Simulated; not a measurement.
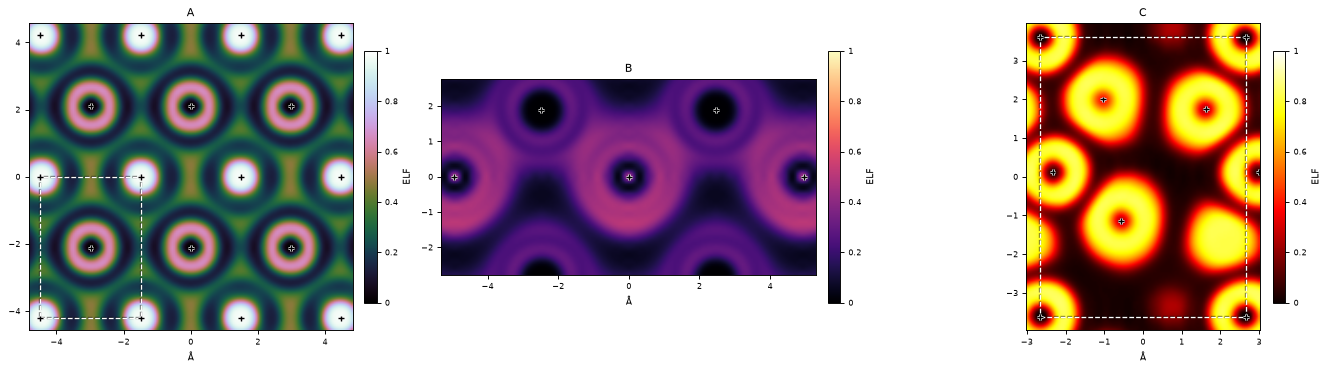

The ELF of 3 systems, each on a plane through atoms (crosses mark nuclei in the plane).

All numbers below come from Kohn-Sham DFT of a periodic cell, PBE, built-in PAW.

System 1: TiCo, the (101̄) plane of the conventional cell. Space group Pm-3m; a cell that goes back to a database of computed crystals (as listed there, or changed since), not necessarily the ambient phase; spin-polarised.

```xyz
2
Lattice="2.9861 0.0000 0.0000 0.0000 2.9861 0.0000 0.0000 0.0000 2.9861" Properties=species:S:1:pos:R:3 pbc="T T T"
Co    1.4931    1.4931    1.4931
Ti    0.0000    0.0000    0.0000
```

System 2: ZrO$_{2}$, the (011) plane of the conventional cell. Space group Pca2₁.

System 3: InBi, the (100) plane of the conventional cell. Space group P4/nmm.

```
Bi In
1.0
     4.95890    0.00000    0.00000
     0.00000    4.95890    0.00000
     0.00000    0.00000    4.83960
Bi In
2 2
Cartesian
  2.4794 0.0000 2.9434
  0.0000 2.4794 1.8962
  2.4794 2.4794 0.0000
  0.0000 0.0000 0.0000
```

**Which map belongs to which system?**

Panel A is system 1, TiCo: the plane holds Co and Ti. Ti–Co (2.59 Å): the ELF is about 0.25 at the midpoint (no shared electron pair shows on this line). Panel B is system 3, InBi: the plane holds Bi and In. In–Bi (3.12 Å): the ELF is about 0.40 at the midpoint. Panel C is system 2, ZrO$_{2}$: the plane holds Zr and O. Zr–O (2.14 Å): the ELF peaks at about 0.85 in the valence shell of O, 0.6 Å from its nucleus, and drops to about 0.20 between the two atoms (no localised pair shows between them).

Wall time of the runs: PBE single point (2 runs, 2 to 4 atoms), 1.9 to 5.2 s each on 2 threads; PBE cell relaxation (12 atoms), 47 s on 4 threads. They ran on Arm Neoverse V2 or Intel Xeon Platinum 8259CL (Skylake/Cascade Lake). Launch command of the longest: `dft run input.yaml --threads 4 --pin off --max-ram 11264MiB --backend cpu --events-out ev --progress --plain --runs-dir out`. This isn't a like-for-like benchmark. The hosts were shared with other jobs. The program was a development build.
